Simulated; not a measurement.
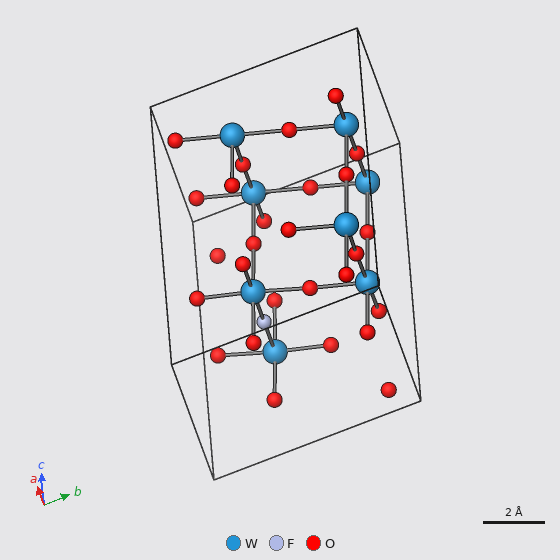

The crystal in a ball-and-stick representation, seen from a general direction. The supercell is drawn as a box. The host is WO3, in a cell of 32 sites, and the cell is neutral.

**Spot the defect.**

Fluorine on an oxygen site (a substitutional impurity). It is bonded to two W in a linear arrangement at about 2.0 Å.

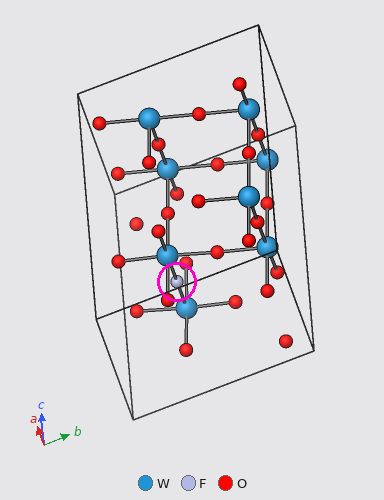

The same cell with a ring at the defect's site.

The atoms were relaxed in the host's cell with DFT PBE+U, scalar-relativistic, plane waves, PAW.

A run of the PBE+U relaxation behind this (32 atoms in its input) took 2.2 min of wall time on 4 threads of Arm Neoverse N1, with a peak memory of 1.8 GiB. The machine was shared, and the program was a development build.
